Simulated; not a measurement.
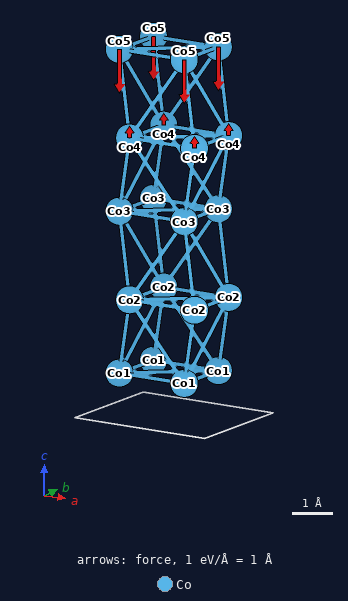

Starting geometry of a slab of composition Co with the computed forces as red arrows. The picture is a ball-and-stick view of the 2 × 2 repeat of the cell, outlined in the plane, without the vacuum, seen slightly off an axis.

The slab is the (0 0 1) face of Co. The run lets the atoms move in a fixed cell, from this start: the (0 0 1) slab of Co, cut from the database cell, not relaxed. 2 atoms are held fixed.

The calculation used an electronic-structure code, Kohn-Sham DFT of a periodic cell, LDA, built-in PAW.

The input:
```yaml
crystal:
  lattice:
    - [2.5190008694, 0.0, 0.0]
    - [-1.2595004347, 2.1815187451, 0.0]
    - [0.0, 0.0, 23.182]
  atoms:
    - { symbol: Co, position: [0.3333333333, 0.6666666666, 0.3235268743], spin: 2.0 }
    - { symbol: Co, position: [0.6666666667, 0.3333333334, 0.4117634371], spin: 2.0 }
    - { symbol: Co, position: [0.3333333333, 0.6666666666, 0.5], spin: 2.0 }
    - { symbol: Co, position: [0.6666666667, 0.3333333334, 0.5882365629], spin: 2.0 }
    - { symbol: Co, position: [0.3333333333, 0.6666666666, 0.6764731257], spin: 2.0 }
hamiltonian:
  xc: lda
  pseudopotentials: { kind: paw }
magnetization:
  spin_polarized: true
kpoints:
  mp_grid: { grid: [12, 12, 1] }
scf:
  occupations: { method: fermi_dirac, width: 0.05 }
output:
  forces: true
  eigenvalues: true
relax:
  f_tol: 0.02
  max_steps: 40
  constraints: [{ sites: [0, 1] }]
efield:
  axis: 3
  dipole_correction: true
  ramp_width: 0.04
```

Command:
```bash
dft run input.yaml --threads 4 --pin off --max-ram 11264MiB --backend cpu --events-out ev --progress --plain --runs-dir out
```

> Is this structure relaxed? If not, where do the atoms go?

It isn't relaxed: the largest force vector, on Co5, is 1.13 eV/Å. The final displacements follow the starting forces only in part (cosine between the two patterns 0.68). The largest move is that of Co5, 0.44 Å along the normal (−c). The lattice vectors keep their values. Near-neighbour distances that change, for instance: Co4–Co5 2.510 → 2.358 Å, Co2–Co3 2.510 → 2.398 Å, Co3–Co4 2.510 → 2.421 Å. Over 3 accepted moves (4 points after the start) the energy falls by 0.232 eV per cell of the calculation. The largest force component left free by the constraints goes from 1.1 to 0.011 eV/Å. 1 step only repeated the SCF at the same geometry.

Limits of the set-up: only the magnetic order of this start and cell was tried (total moment 8.3 μB per cell).

Run time: the LDA relaxation behind this (5 atoms in its input) needed 58 s of wall time on 4 threads of Intel Xeon Platinum 8175M (Skylake/Cascade Lake), with a peak memory of 0.64 GiB. The host was shared with other jobs. The program was a development build.
